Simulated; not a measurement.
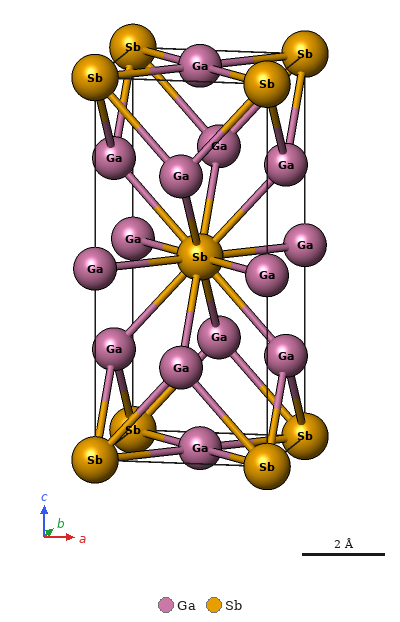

**Figure 1.** The structure as given in the input (ball-and-stick view of the cell 2 times as large as that of the calculation, set on its symmetry axes, seen slightly off an axis). An atom can appear more than once, as a periodic image.

## Single-point calculation of Ga3Sb

- system: Ga3Sb (I4/mmm, 4 atoms in the cell)
- method: DFT PBEsol, scalar-relativistic, plane waves, PAW, no spin polarisation

The structure derives from a Materials Project entry. It belongs to a series of runs on one base structure; here: ecut: 520 eV.

The program's output
```
Engine: dft, x86_64-unknown-linux-gnu
Pseudopotentials: kind: paw
Pseudopotential: Ga, paw, valence charge 13, recommended cutoff 420 eV (normal), Ga.paw
Pseudopotential: Sb, paw, valence charge 15, recommended cutoff 420 eV (normal), Sb.paw
Functional definition: PBEsol
  exchange = pbesol_x
  correlation = pbesol_c
Crystal: 4 atoms, lattice volume = 88.743 Å³
Basis set: ecut = 520 eV, 2397 PW (Γ), exchange–correlation on 90×90×90 points (8 copies of the dense FFT grid, shifted against one another)
Bands: 33, of which v1, the nominal top of the filled ones, is band 27 counted from 1 (26 counted from 0)
Symmetry: 16 space group operations
Space group: I4/mmm (ITA 139), of the structure as read, at distance tolerance 4.5e-5 Å
k-points: 244 of 2744
Non-local potential: Ga, projectors of the file, l = 0: 2, l = 1: 2, l = 2: 3, l = 3: 1
Non-local potential: Sb, projectors of the file, l = 0: 2, l = 1: 2, l = 2: 2, l = 3: 2
PAW form: soft (Blöchl's): semilocal exchange-correlation on the pseudo side does not see the compensation charge
PAW frozen core: Ga, regenerated for the run's functional, and the local potential with it (the file was generated under x = pbe(κ = 0.804, μ = 0.2195149727645171), c = pbe(β = 0.06672455060314922))
PAW frozen core: Sb, regenerated for the run's functional, and the local potential with it (the file was generated under x = pbe(κ = 0.804, μ = 0.2195149727645171), c = pbe(β = 0.06672455060314922))
PAW one-centre angular grid: Ga, 590 points (default); XC on 64 Gauss nodes
PAW one-centre angular grid: Sb, 590 points (default); XC on 64 Gauss nodes
Initial density: superposition of atomic densities (neutral atoms: chi_scale 0, normalization atom), corrected by the library's trained network
Initial wavefunctions: pseudopotential atomic-orbital guess
Functional: x = pbesol(κ = 0.804, μ = 0.12345679012345678), c = pbesol(β = 0.046)
SCF iter   1: F=—  HF=-17637.312049 eV  |F-HF|=—  |Δ(HF+E_count)|=         —  Δρ=1.87e-3  dr2=2.70e-3  ethr=1.77e-3  ⟨swp⟩=6.6  Hψ=32804  notcnv=0  defer=14
preconditioner: auto → Kerker (q_TF=auto, 2.512 Å⁻¹)  [metal: Δε(μ)=0.021 eV  Ē_g=17.651 eV  σ=0.100 eV  W_gap=0.12  n_scr=30 (ndim 8)  ℏωp=29.0 eV  f_vac=0.000  D(μ)=1.88/eV (n_scr^D=10)]
SCF iter   2: F=—  HF=-17637.308262 eV  |F-HF|=—  |Δ(HF+E_count)|=   3.79e-3  Δρ=1.21e-3  dr2=8.98e-4  ethr=5.00e-6  ⟨swp⟩=2.0  Hψ=15260  notcnv=0  defer=17
SCF iter   3: F=—  HF=-17637.308028 eV  |F-HF|=—  |Δ(HF+E_count)|=   2.34e-4  Δρ=6.05e-4  dr2=3.18e-4  ethr=1.66e-6  ⟨swp⟩=2.9  Hψ=14104  notcnv=0  defer=17
SCF iter   4: F=—  HF=-17637.307938 eV  |F-HF|=—  |Δ(HF+E_count)|=   9.01e-5  Δρ=1.51e-4  dr2=2.05e-5  ethr=5.90e-7  ⟨swp⟩=2.4  Hψ=14026  notcnv=0  defer=17
SCF iter   5: F=—  HF=-17637.307951 eV  |F-HF|=—  |Δ(HF+E_count)|=   1.32e-5  Δρ=3.17e-5  dr2=9.73e-7  ethr=3.79e-8  ⟨swp⟩=2.0  Hψ=13447  notcnv=0  defer=17
SCF iter   6: F=—  HF=-17637.307951 eV  |F-HF|=—  |Δ(HF+E_count)|=   1.54e-7  Δρ=2.28e-5  dr2=2.92e-7  ethr=1.80e-9  ⟨swp⟩=2.0  Hψ=14360  notcnv=0  defer=17
SCF iter   7: F=-17637.307951 eV  HF=-17637.307951 eV  |F-HF|=4.78e-8  |Δ(HF+E_count)|=   3.22e-7  Δρ=9.19e-6  dr2=5.26e-8  ethr=1.85e-10  ⟨swp⟩=11.9  Hψ=68804  notcnv=0
SCF 1 converged in 7 iterations: F = -17637.307951 eV  dr2 = 5.26e-8
  greatest PAW one-centre occupation: 0.996 electrons in one spin orbital (limit 2), on the Sb atom at site 3 (counted from 0), in its partial waves of l = 2
```

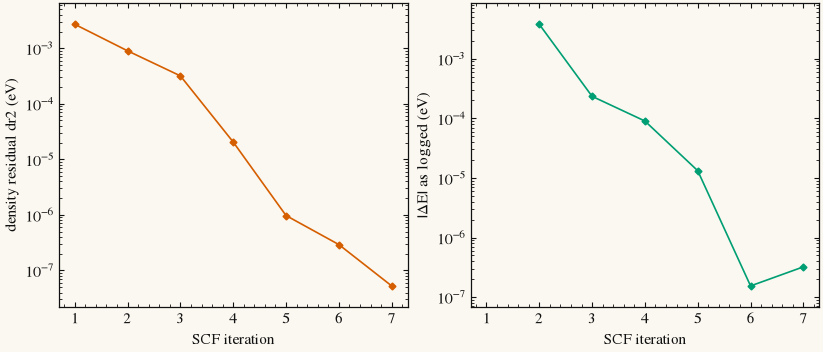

**Figure 2.** Convergence of the self-consistent field: density residual dr2 and size of the energy change against the SCF iteration. The residual falls at every step.

```
SCF converged after 7 iterations
Free energy (F): -17637.307951 eV
Harris-Foulkes:  -17637.307951 eV  (|F-HF|=4.78e-8)
Internal energy: -17637.298540 eV  (E = F + TS)
E sigma→0 (E₀):  -17637.303245 eV
Entropy (-TS):   -0.009411 eV (-2.353 meV/atom)
Fermi energy:    9.359353 eV
--- Per-component energies (eV) ---
  E_band       = -290.997568
  E_kinetic    = 548.730984
  E_local      = -6980.890114  (includes V_loc(G=0)·N_el)
  E_nonlocal   = 1633.053656
  E_hartree    = 3242.852403
  E_xc         = -343.337740
  E_vxc        = -270.361606  (∫ρ·V_xc dr)
  E_paw        = -10335.913199  (= ΣΔE_a)
  E_vpaw       = -1707.221230  (= ΣTr[D̂ρ^β])
  E_aug_tail   = -0.000047  (compensation charges beyond the density's cutoff)
  E_ewald      = -5404.715273
  E_core_change = 2.920790  (= ΣΔE_core)
  E_smearing   = -0.009411  (= −TS)
  E_closure    = -0.000000  (closes the sum)
  Σ components = -17637.307951   (vs F -17637.307951, Δ=0.00e0)
--- Forces (eV/Å), atoms counted from 1 ---
  atom   1  Ga    -0.00000000     0.00000000     0.00000000
  atom   2  Ga     0.00000000     0.00000000     0.00000000
  atom   3  Ga     0.00000000     0.00000000    -0.00000000
  atom   4  Sb    -0.00000000     0.00000000     0.00000000
  max |Σ_I F_I| component: 2.08e-17 eV/Å
--- Stress (GPa, compression-positive) ---
       -3.312322       0.000000       0.000000
        0.000000      -3.312322       0.000000
        0.000000       0.000000      -3.775613
  P = ⅓ Tr σ = -3.4668 GPa (-34.668 kbar)
--- Band table (eV; the first three rows and the last of 244) ---
  k-point 0: bands = ["-19.6234", "-19.6164", "-19.6164", "-19.6066", "-19.6061", "-5.5203", "-5.4703", "-5.4592", "-5.4188", "-5.4188", "-5.4101", "-5.4101", "-5.3826", "-5.3742", "-5.3663", "-5.3298", "-5.3072", "-5.3072", "-5.2979", "-5.2333", "-2.1397", "3.9727", "5.5509", "6.3844", "7.4611", "7.6269", "7.6269", "9.1176", "9.1176", "10.3514", "10.6150", "13.8345", "13.8345"]
  k-point 1: bands = ["-19.6233", "-19.6164", "-19.6164", "-19.6067", "-19.6057", "-5.5144", "-5.4669", "-5.4553", "-5.4223", "-5.4162", "-5.4100", "-5.4096", "-5.3803", "-5.3740", "-5.3645", "-5.3324", "-5.3117", "-5.3075", "-5.3009", "-5.2404", "-2.0642", "3.9249", "5.6302", "5.9655", "6.9531", "7.3048", "8.3217", "8.5340", "9.7955", "11.0601", "11.0689", "12.7848", "13.9284"]
  k-point 2: bands = ["-19.6229", "-19.6166", "-19.6165", "-19.6070", "-19.6048", "-5.5010", "-5.4557", "-5.4454", "-5.4303", "-5.4099", "-5.4097", "-5.4075", "-5.3739", "-5.3729", "-5.3601", "-5.3404", "-5.3240", "-5.3111", "-5.3094", "-5.2569", "-1.8383", "3.7231", "5.5896", "5.8496", "6.1772", "6.6592", "7.7440", "9.4818", "11.0773", "11.1479", "12.0605", "12.2605", "14.2124"]
  k-point 243: bands = ["-19.6233", "-19.6163", "-19.6163", "-19.6065", "-19.6062", "-5.5144", "-5.4982", "-5.4798", "-5.4798", "-5.4373", "-5.4218", "-5.3801", "-5.3544", "-5.3446", "-5.3446", "-5.3044", "-5.3044", "-5.3004", "-5.2928", "-5.2334", "-1.2258", "0.6572", "5.6092", "6.4810", "6.4810", "6.9613", "11.4258", "11.9992", "11.9992", "13.2546", "13.3513", "13.7032", "15.1388"]
```

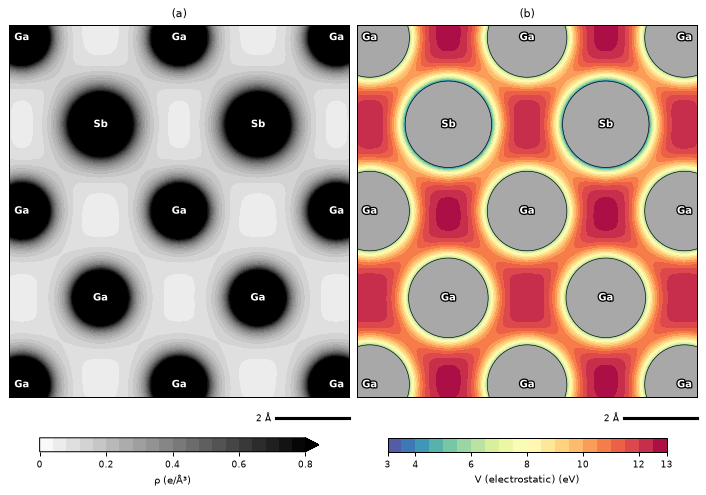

**Figure 3.** (a) valence pseudo-density; (b) electrostatic potential (local pseudopotential plus Hartree) felt by an electron on the (010) plane of the conventional cell. Grey discs, where drawn, cover atomic cores. Ga–Sb (3.21 Å): ρ at the midpoint is about 0.16 e/Å³. Away from the nuclei the density in this plane falls to 0.06 e/Å³ at its lowest. Outside the cores the potential energy rises away from the atoms and is highest about 2.1 Å from the nearest atoms; outside the discs it spans about 10 eV, and its zero is arbitrary. The plotted fields are those of the smooth pseudo-waves, so they aren't physical inside the PAW spheres.

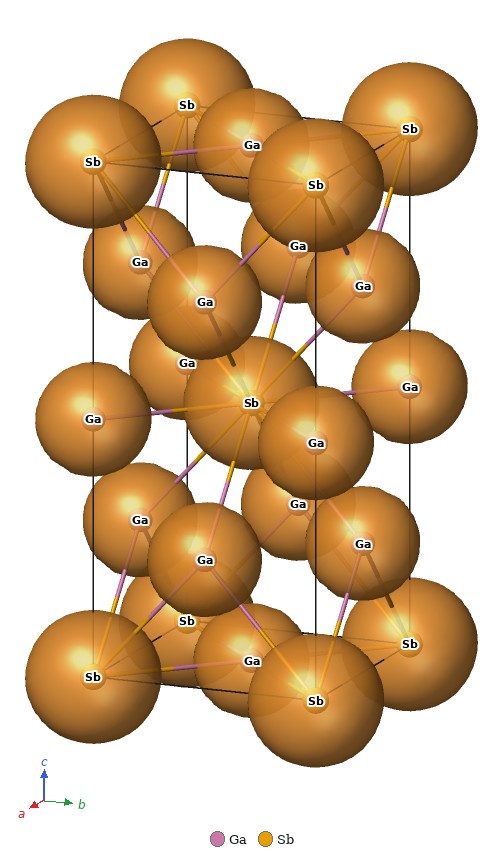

**Figure 4.** Isosurface of the valence pseudo-density at 0.3 e/Å³ (orange), seen slightly off an axis. Sticks mark near contacts. The outline is the cell set on symmetry axes. At this value the density breaks into separate islands; it holds about 80 % of the electrons treated as valence (semicore included). It is pinched off along the Ga–Sb (3.05 Å) and Ga–Sb (3.21 Å) contacts. On the grid the lowest density along these lines, outside the cores, is 0.2 e/Å³ (Ga–Sb, 3.05 Å) and 0.15 e/Å³ (Ga–Sb, 3.21 Å).

This output came from the following input.

The input
```yaml
crystal:
  lattice:
    - [-2.158799, 2.158799, 4.760484]
    - [2.158799, -2.158799, 4.760484]
    - [2.158799, 2.158799, -4.760484]
  atoms:
    - { symbol: Ga, position: [0.75, 0.25, 0.5] }
    - { symbol: Ga, position: [0.25, 0.75, 0.5] }
    - { symbol: Ga, position: [0.5, 0.5, 0.0] }
    - { symbol: Sb, position: [0.0, 0.0, 0.0] }
basis:
  ecutwfc: 520
kpoints:
  mp_grid: { grid: [14, 14, 14] }
hamiltonian:
  xc: pbesol
scf:
  occupations: { method: gaussian, width: 0.1 }
output:
  forces: true
  stress: true
  eigenvalues: true
  write_density: true
  write_potential: true
  elf: true
  volumetric_format: npy
```

Command:
```bash
dft run input.yaml --threads 1 --pin off --max-ram 2560MiB --backend cpu --events-out ev --progress --plain --runs-dir out
```

Results in brief

- outcome: converged
- space group (tolerance 0.01 Å): I4/mmm (139)
- electrons treated: 54
- free energy: −17637.3080 eV
- Fermi energy: 9.359 eV
- gap on the k-point mesh: none (metallic)
- pressure: −3.47 GPa
- largest force (length of the vector): under 0.001 eV/Å
- hardware: 1 thread of Intel Xeon @ 2.50GHz (Skylake/Cascade Lake), 189 GiB of memory available, shared host
- wall time: 2.2 min
- peak memory: 0.91 GiB
